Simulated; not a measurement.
Here is a crystal structure:

```yaml
crystal:
  lattice:
    - [3.17906, 0.00000, 0.00000]
    - [0.00000, 3.17906, 0.00000]
    - [0.00000, 0.00000, 3.17906]
  atoms:
    - { symbol: Ti, position: [0.50000, 0.50000, 0.48427] }
    - { symbol: Al, position: [0.00000, 0.00000, 0.00000] }
```

### Say what kind of structure these coordinates give.

It has the composition TiAl. The atoms follow space group P4mm (No. 99); the Bravais lattice is primitive tetragonal. Cell content 1 Ti, 1 Al; Z = 1. Ti is linked to eight Al in a cubic arrangement at 2.72 to 2.78 Å. Al bonds to eight Ti in a cubic arrangement at 2.72 to 2.78 Å. Some metal-metal contacts may not be counted. The bonds build a three-dimensional framework.

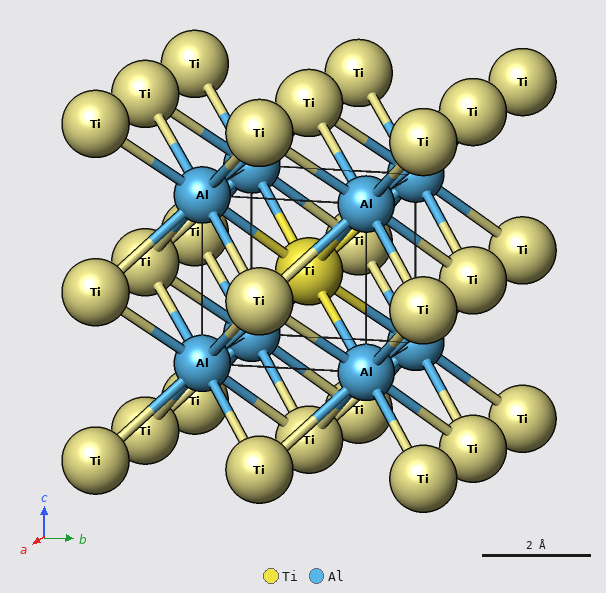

Ball-and-stick representation of a periodic structure, projected slightly off an axis. The edges of the conventional unit cell are marked. Bonded atoms from the next cells complete the picture, in fainter colours. Colours: titanium yellow, aluminium blue.

The structure comes from a structure listed in the Materials Project. The cell was then strained or its atoms displaced on purpose. An electronic-structure calculation with the program was run on it.

Cost: the PBEsol single point behind this (2 atoms in its input) needed 5.9 s of wall time on one thread (processor not recorded). Command: `dft run input.yaml --threads 1 --pin off --max-ram 1228MiB --backend cpu --events-out ev --progress --plain --runs-dir out`. The program was a development build.
